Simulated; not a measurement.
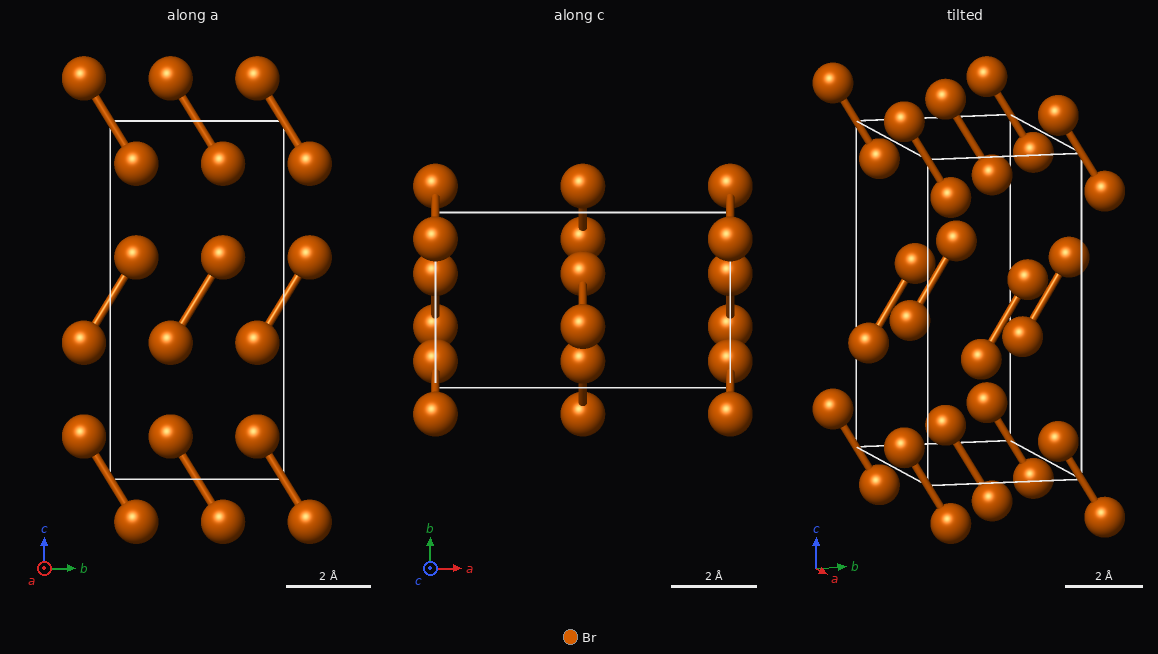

We look at a ball-and-stick model of the crystal along the a axis, along the c axis and slightly off an axis. Thin lines show the conventional unit cell, with boundary atoms drawn in all their periodic places. Finite groups of bonded atoms are drawn whole.

A stick is drawn for Br–Br up to 2.78 Å (cut-off distances).

> How many atoms are there in one cell?

8 (bromine), counting shared atoms by their share.

> What kind of lattice is this?

Base-centred orthorhombic.

> Name the space group.

Cmce (No. 64), with Br on 8f.

> What lies around Br?

One Br at about 2.4 Å.

> Describe the connectivity.

The bonds build separate Br2 groups.

Origin of the cell: a measured structure from the Crystallography Open Database. Earlier steps of the study may have refined or changed the cell and positions. It was the input of a calculation with the program.

The run behind this (4 atoms in its input, 3 SCF iterations) needed 16 s of wall time on one thread of Arm Neoverse V2, with a peak memory of 0.39 GiB. The host was shared, and the program was a development build.
